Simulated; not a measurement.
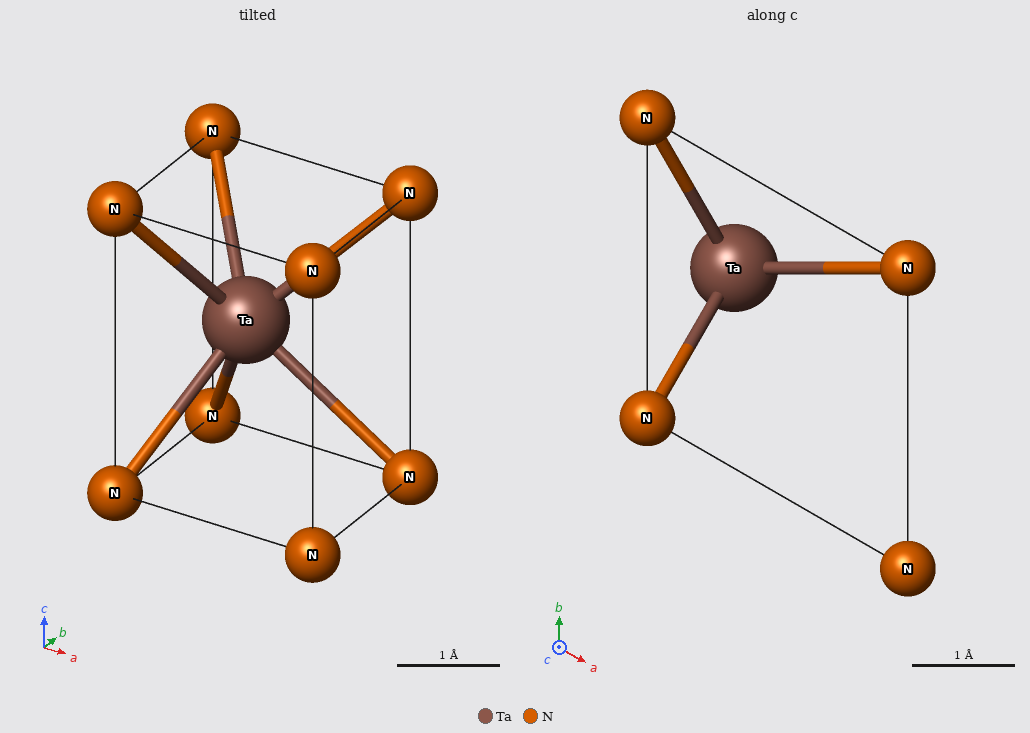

Ball-and-stick drawing of the structure, looking slightly off an axis and along the c axis. Atoms at the boundary of the conventional unit cell (the box) are drawn once for each face, edge or corner they touch.

TaN, space group P-6m2 (No. 187), a = 2.95 Å, b = 2.95 Å, c = 2.90 Å, α = 90.00°, β = 90.00°, γ = 120.00°.

Run with an electronic-structure code, DFT PBE, scalar-relativistic, plane waves, PAW and these settings: E_cut = 420 eV, k-points about 0.21 Å⁻¹ apart, Gaussian smearing of 0.1 eV, no spin polarisation.

Question: Is it conducting or gapped at this level?

Answer: No gap: in this calculation bands cross the Fermi level.

Question: State the hydrostatic pressure.

Answer: The computed pressure is 0.0 GPa, close to zero.

The initial geometry was a structure as deposited in the Crystallography Open Database. Earlier steps of the study, as a rule a relaxation of our own, may have changed the cell and positions, so they can lie some per cent off the listed ones. An electronic-structure calculation with the program was run on it.

Run time: a run of the PBE single point behind this (32 atoms in its input) took 81 s on 4 threads of Arm Neoverse V1, with a peak memory of 2.1 GiB. Command: `dft run input.yaml --threads 4 --pin off --max-ram 10240MiB --backend cpu --events-out ev --progress --plain --runs-dir out`. The host was shared, and the program was a development build.
